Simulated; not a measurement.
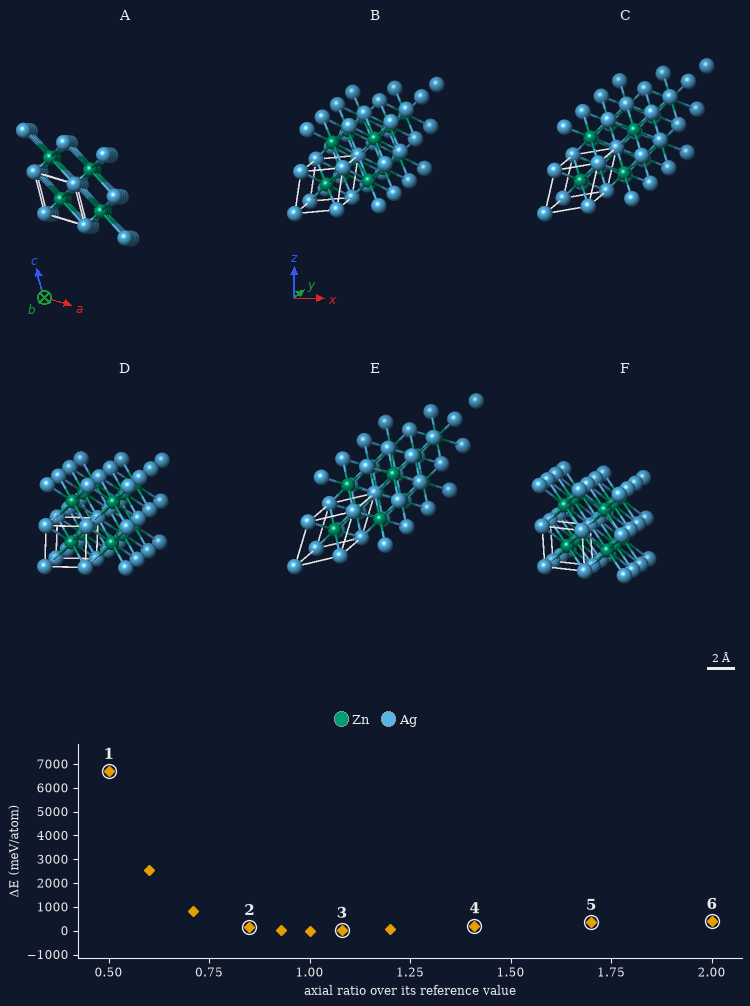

Energy scan for crystalline ZnAg (Pm-3m), in which the ratio of the cell's length along [111] to its lengths across, counted as 1 for the reference, is changed at fixed volume (a trigonal path), with the atoms kept at their fractional coordinates. x, y and z are the Cartesian axes of the input. The frames are shuffled; the numbered points of the plot belong to them. The picture is a ball-and-stick view of the cell of the calculation, repeated 2 × 3 × 2 with one cell outlined, seen slightly off an axis.

Method: DFT PBEsol, scalar-relativistic, plane waves, PAW. (plane-wave cutoff 420 eV; k-point mesh 16 × 16 × 16; occupations gaussian; smearing width 0.15 eV; no spin polarisation). Energies (free energies at the smearing named) are counted from the cell as listed in its source, which wasn't relaxed.

Question: Match the frames to the points.

Answer: Point 1 is frame A (the relative ratio 0.50, 6692 meV/atom); 2 is frame F (the relative ratio 0.85, 136 meV/atom); 3 is frame D (the relative ratio 1.08, 18 meV/atom); 4 is frame B (the relative ratio 1.41, 210 meV/atom); 5 is frame C (the relative ratio 1.70, 347 meV/atom); 6 is frame E (the relative ratio 2.00, 389 meV/atom). Of the computed points the lowest is at the relative ratio 1.00, 0 meV/atom. The end points stand at 6692 meV/atom (0.50) and 389 meV/atom (2.00). The unrelaxed reference is under a pressure of −3.9 GPa. The distortion takes the space group from Pm-3m to R-3m, except for Fm-3m at 2.00. At the relative ratio 2.00 the cell of the drawing goes a 3.156 → 3.542 Å, b 3.156 → 3.542 Å, c 3.156 → 3.542 Å, α 90.0° → 60.0°, β 90.0° → 60.0°, γ 90.0° → 60.0°.

Time and hardware: 11 of the runs behind this (PBEsol single point; inputs of 2 atoms) needed 4.7 to 22 s of wall time each (median 15 s), on one thread of Arm Neoverse V1 or Arm Neoverse V2. Launch command: `dft run input.yaml --threads 1 --pin off --max-ram 2560MiB --backend cpu --events-out ev --progress --plain --runs-dir out`. The hosts were shared, and the program was a development build.
